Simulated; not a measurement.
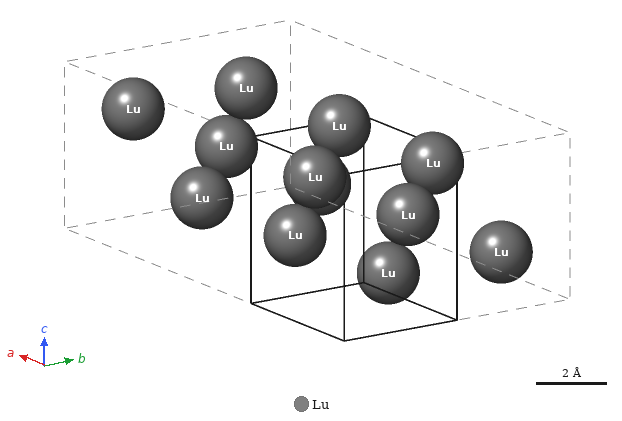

Crystal structure, spheres-only style, seen from a general direction. A 3×2×1 array of cells is drawn; the conventional unit cell has the solid edges.

The element is lutetium. The symmetry is that of P6_3/mmc (No. 194), on a primitive hexagonal lattice. The prototype is hexagonal close-packed (Mg type). The cell holds two atoms. The coordination shell of Lu holds twelve Lu in an anticuboctahedral arrangement at about 3.4 to 3.5 Å.

Provenance: a structure as deposited in the Crystallography Open Database. The cell was then strained or its atoms displaced on purpose. It was run through an electronic-structure code as a DFT input.

The run behind this (2 atoms in its input) needed 14 s (wall time) on one thread (processor not recorded). The program was a development build.
